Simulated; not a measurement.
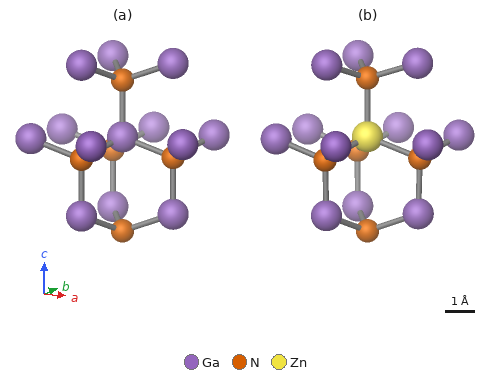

Left: perfect GaN. Right: the same region with one point defect, after relaxing the atoms in a supercell of 48 sites. The picture is a ball-and-stick view of the atoms within 3.3 Å of one point, seen slightly off an axis.

Level of theory: DFT PBE, scalar-relativistic, plane waves, PAW. Settings: plane-wave cutoff 420 eV; k-point mesh 2 × 2 × 2; occupations gaussian; smearing width 0.01 eV; mesh shifted by (0.5, 0.5, 0.5); no spin polarisation. The cell is small and the k-mesh coarse, so the numbers are rough. A uniform background neutralises the charged cell. The axes drawn are those of the host's conventional cell.

### What kind of defect was made?

A gallium atom is replaced by zinc.

The charge state of the cell is −1.

### How does the lattice respond?

In the host the Ga atom has 4 N at 1.97 to 1.98 Å; the Zn atom ends with 4 N at 2.04 Å. Of the host's atoms, a nitrogen atom moves furthest from its site, by 0.07 Å.

Wall-clock times with 48 atoms in the input, where recorded: PBE single point, 13 s; PBE relaxation, 1.7 min. They ran on 4 threads of Arm Neoverse V1. Each time covers all that its run computed. The machines were shared, and the program was a development build.
